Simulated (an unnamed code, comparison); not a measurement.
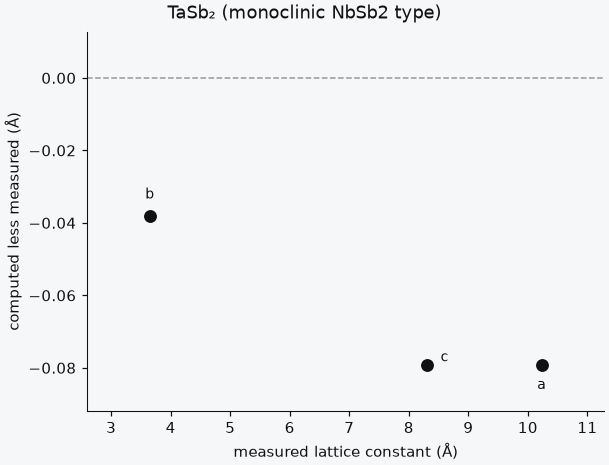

Figure. Comparison of calculated and measured values of the lattice constant for TaSb₂ (monoclinic NbSb2 type), space group C2/m (No. 12). The deviations are plotted against the measured values.

The measurement: single-crystal X-ray diffraction; bulk crystal.

The mean deviation, computed less measured, is −0.07 Å and the mean absolute deviation 0.07 Å; every computed value is too low. The values, computed (measured): a 10.15 (10.23); b 3.61 (3.65); c 8.22 (8.30).

Calculation (unnamed code): density functional and related methods for the ideal system with static nuclei, beside a published experiment.

- method: LDA
- wave cutoff: 420 eV
- k mesh: 10x10x6

Notes kept with the whole set of runs made for this paper; some concern runs or levels that aren't shown here:
- Cells, moduli and phonons were computed without spin-orbit coupling.

Run times: 6 of the runs behind this (unnamed code; inputs of 6 atoms) took 5 s to 3 min of wall time each (median 97 s), on 4 threads of Arm Neoverse V1 or Arm Neoverse V2. Among them: LDA cell relaxation, 96 s. The hosts were shared with other jobs. The unnamed code was a development build.
